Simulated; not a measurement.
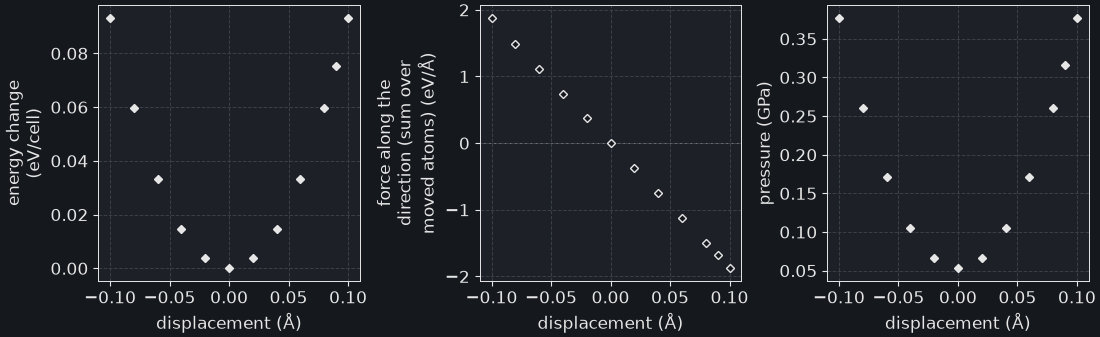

The plot gives the computed energy change, force along the direction (sum over moved atoms) and pressure against displacement for Si₂W, space group I4/mmm (No. 139).

Cell as given: a = 4.566 Å, b = 4.566 Å, c = 7.867 Å, α = 90.00°, β = 90.00°, γ = 90.00°; 12 atoms.

Computed with an electronic-structure code: one atom of a crystal moved along a line, all else fixed, by plane-wave density functional theory with PAW datasets, free energies less that of the undisturbed cell, pressure positive in compression; scalar-relativistic. Level: PBE, no spin polarisation.

wave cutoff 420 eV; k mesh 10×10×6; occupations Gaussian; smearing width 0.15 eV; k shift (0, 0, 0) (mesh steps); start relaxed; moved atom 9; direction (0, 0, 1) (Cartesian unit vector).

The points at displacement −0.08, −0.04, 0.02, 0.06 and 0.1 follow from computed ones by symmetry.

Give the values behind the plot as a table.

| displacement (Å) | energy change (eV/cell) | force along the direction (sum over moved atoms) (eV/Å) | pressure (GPa) |
| --- | --- | --- | --- |
| −0.10 | 0.0932 | 1.88 | 0.377 |
| −0.08 | 0.0595 | 1.49 | 0.261 |
| −0.06 | 0.0334 | 1.12 | 0.171 |
| −0.04 | 0.0148 | 0.74 | 0.105 |
| −0.02 | 0.0037 | 0.37 | 0.066 |
| 0.00 | 0.0000 | 0.00 | 0.053 |
| 0.02 | 0.0037 | −0.37 | 0.066 |
| 0.04 | 0.0148 | −0.74 | 0.105 |
| 0.06 | 0.0334 | −1.12 | 0.171 |
| 0.08 | 0.0595 | −1.49 | 0.261 |
| 0.09 | 0.0754 | −1.69 | 0.316 |
| 0.10 | 0.0932 | −1.88 | 0.377 |

Run times: 7 of the runs behind this (PBE single point; inputs of 12 atoms) needed 27 to 49 s of wall time each (median 34 s), on one thread of Intel Xeon 6975P-C (Granite Rapids). Launch command: `dft run input.yaml --threads 1 --pin off --max-ram 2560MiB --backend cpu --events-out ev --progress --plain --runs-dir out`. The hosts were shared with other jobs. The program was a development build.
